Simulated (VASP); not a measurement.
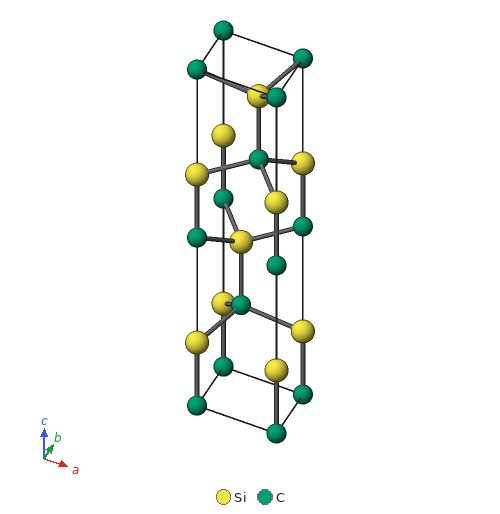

SiC, space group P6_3mc (No. 186), a = 3.093 Å, b = 3.093 Å, c = 10.126 Å, α = 90.00°, β = 90.00°, γ = 120.00°

```json
{"site": "Si1", "Wyckoff": "2a", "x": "0.0000", "y": "0.0000", "z": "0.1879"}
{"site": "Si2", "Wyckoff": "2b", "x": "0.3333", "y": "0.6667", "z": "0.4378"}
{"site": "C1", "Wyckoff": "2a", "x": "0.0000", "y": "0.0000", "z": "0.0004"}
{"site": "C2", "Wyckoff": "2b", "x": "0.3333", "y": "0.6667", "z": "0.2498"}
```

Origin: coordinates from a relaxation with VASP 6.6.1, VASP Kohn-Sham DFT of a periodic cell, PBE, VASP PAW PBE potentials, minimal.

**Compute the Voronoi cell of each site (no radii): faces and volume.**

```
site  faces above 1 % of the sphere  volume (Å³)  solid angle by neighbour (%)
 Si1                              5        10.36                     C 91 Si 9
 Si2                             10        10.62                    C 89 Si 11
  C1                              8        10.38                     Si 91 C 9
  C2                             13        10.59                    Si 90 C 10
```

Weighted by multiplicity the volumes add up to the cell volume, 83.9 Å³.

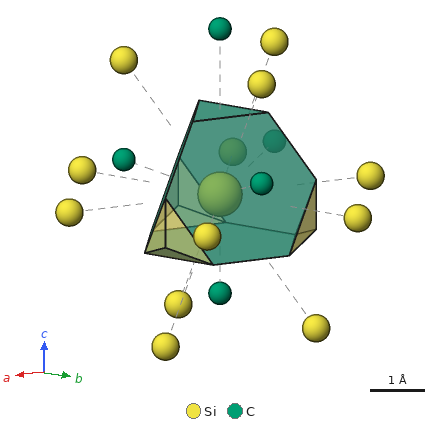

The computed Voronoi cell of Si1, with the neighbours that bound it.

Cost: the PBE cell relaxation behind this (8 atoms in its input) took 72 s on one MPI rank of Intel Xeon 6975P-C (Granite Rapids). The command was `mpirun -np 1 vasp_std > vasp.out`. The host was shared with other jobs, which can slow a run.
